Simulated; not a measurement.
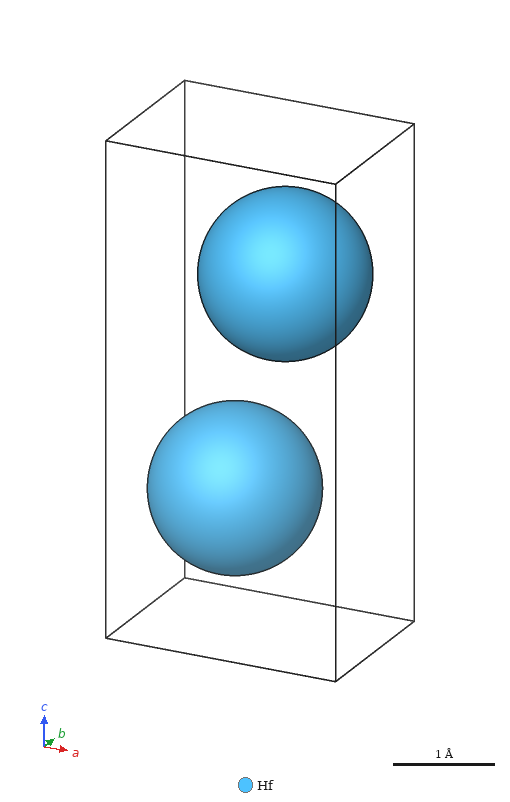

Spheres-only drawing of the structure, looking slightly off an axis. The edges of the conventional unit cell are marked.

> How many atoms make up the cell?

2 (hafnium), counting shared atoms by their share.

> What kind of lattice is this?

Primitive hexagonal.

> Which space group does it belong to?

P6_3/mmc (No. 194), with Hf on 2c.

> Which known structure type is this?

Hexagonal close-packed (Mg type).

The cell started as a structure as deposited in the Crystallography Open Database. The cell was then strained or its atoms displaced on purpose. It was run through an electronic-structure code as a DFT input.

A run of the calculation behind this (2 atoms in its input) took 5.7 s (wall time) on one thread of Intel Xeon Platinum 8488C (Sapphire Rapids), with a peak memory of 0.49 GiB. The host was shared, and the program was a development build.
